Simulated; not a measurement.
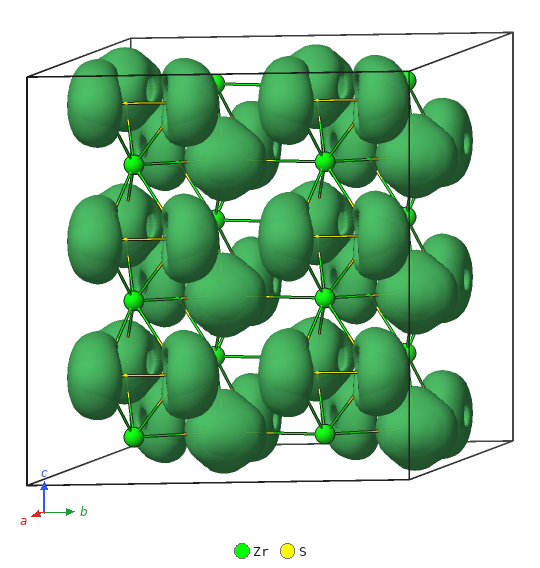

Figure. ZrS$_{3}$. Isosurface of the electron localisation function at 0.8 (green), seen slightly off an axis. Core shells and regions of very low density are left out. Sticks mark near contacts.

Space group P2₁/m; a cell that goes back to a database of computed crystals (as listed there, or changed since), not necessarily the ambient phase.

Level of theory: DFT PBE+D3(BJ), scalar-relativistic, plane waves, PAW.

In a PAW calculation such maps are meaningful between the atoms, not at the nuclei.

```
Zr S
1.0
     3.95712    0.00000    8.84989
   -10.17102    0.00000   -0.04372
     0.00000  -10.82841    0.00000
Zr S
12 36
Cartesian
  -4.3849 -4.5119 5.7787
  -4.3849 -0.9023 5.7787
  -4.3849 -8.1213 5.7787
  0.7006 -4.5119 5.8006
  0.7006 -0.9023 5.8006
  0.7006 -8.1213 5.8006
  -1.8290 -6.3165 3.0275
  -1.8290 -2.7071 3.0275
  -1.8290 -9.9261 3.0275
  -6.9145 -6.3165 3.0056
  -6.9145 -2.7071 3.0056
  -6.9145 -9.9261 3.0056
  -0.8008 -4.5119 1.4473
  -0.8008 -0.9023 1.4473
  -0.8008 -8.1213 1.4473
  -5.8863 -4.5119 1.4254
  -5.8863 -0.9023 1.4254
  -5.8863 -8.1213 1.4254
  -5.4131 -6.3165 7.3589
  -5.4131 -2.7071 7.3589
  -5.4131 -9.9261 7.3589
  -0.3276 -6.3165 7.3808
  -0.3276 -2.7071 7.3808
  -0.3276 -9.9261 7.3808
  -4.3778 -6.3165 3.9046
  -4.3778 -2.7071 3.9046
  -4.3778 -9.9261 3.9046
  0.7077 -6.3165 3.9264
  0.7077 -2.7071 3.9264
  0.7077 -9.9261 3.9264
  -1.8361 -4.5119 4.9016
  -1.8361 -0.9023 4.9016
  -1.8361 -8.1213 4.9016
  -6.9216 -4.5119 4.8797
  -6.9216 -0.9023 4.8797
  -6.9216 -8.1213 4.8797
  -3.3292 -6.3165 7.3225
  -3.3292 -2.7071 7.3225
  -3.3292 -9.9261 7.3225
  1.7563 -6.3165 7.3443
  1.7563 -2.7071 7.3443
  1.7563 -9.9261 7.3443
  -2.8847 -4.5119 1.4837
  -2.8847 -0.9023 1.4837
  -2.8847 -8.1213 1.4837
  -7.9702 -4.5119 1.4619
  -7.9702 -0.9023 1.4619
  -7.9702 -8.1213 1.4619
```

> What do the ELF domains correspond to?

At this value the surface marks out 36 regions wrapped around S (the valence shell of each), counted in one cell of 48 atoms. Any copies at cell faces, edges or corners count once.

Values along some short contacts:
S–S (2.08 Å): the ELF peaks at about 0.75 between the atoms. Zr–S (2.60 Å): the ELF peaks at about 0.85 in the valence shell of S, 0.8 Å from its nucleus, and is about 0.35 at the midpoint.

Run time: a run of the PBE+D3(BJ) single point behind this (48 atoms in its input) took 26 s of wall time on 4 threads of Arm Neoverse N1, with a peak memory of 2.4 GiB. Launch command: `dft run input.yaml --threads 4 --pin off --max-ram 10240MiB --backend cpu --events-out ev --progress --plain --runs-dir out`. The host was shared, so the time is rough. The program was a development build.
